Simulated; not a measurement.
Here is a crystal structure:

```cif
data_structure
_symmetry_space_group_name_H-M 'P 1'
_symmetry_Int_Tables_number 1
_cell_length_a 3.7399
_cell_length_b 3.7399
_cell_length_c 13.4895
_cell_angle_alpha 90.000
_cell_angle_beta 90.000
_cell_angle_gamma 120.000
_cell_volume 163.40
loop_
_atom_site_label
_atom_site_type_symbol
_atom_site_fract_x
_atom_site_fract_y
_atom_site_fract_z
_atom_site_occupancy
In1 In 0.66667 0.33333 0.83333 1
Hg1 Hg 0.00000 0.00000 0.00000 1
In2 In 0.33333 0.66667 0.16667 1
Hg2 Hg 0.66667 0.33333 0.33333 1
In3 In 0.00000 0.00000 0.50000 1
Hg3 Hg 0.33333 0.66667 0.66667 1
```

### What does this file describe?

The structure is one of InHg. The atoms follow space group R-3m (No. 166); the Bravais lattice is rhombohedral (trigonal R). It has 6 atoms to the cell (3 In, 3 Hg). Each In atom has six Hg at 3.12 Å around it. Hg is linked to six In at 3.12 Å. The bonds build a three-dimensional framework.

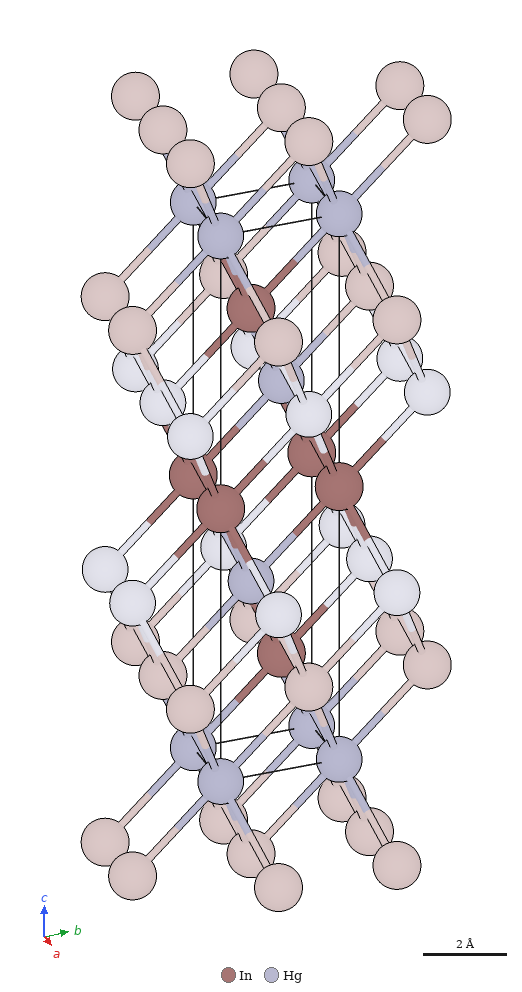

We look at a ball-and-stick model of the crystal slightly off an axis. Lines trace the edges of the conventional unit cell. Outside the box, the atoms bonded to those within are drawn, in fainter colours. Colours: indium brown, mercury light grey.

It goes back to a structure as deposited in the Crystallography Open Database. The geometry comes from a coarse first relaxation with the program, DFT PBE, scalar-relativistic, plane waves, PAW.

The PBE cell relaxation behind this (2 atoms in its input) took 8.7 s of wall time on one thread of Arm Neoverse V1, with a peak memory of 0.36 GiB. The command was `dft run input.yaml --threads 1 --pin off --max-ram 2560MiB --backend cpu --events-out ev --progress --plain --runs-dir out`. The host was shared with other jobs. The program was a development build.
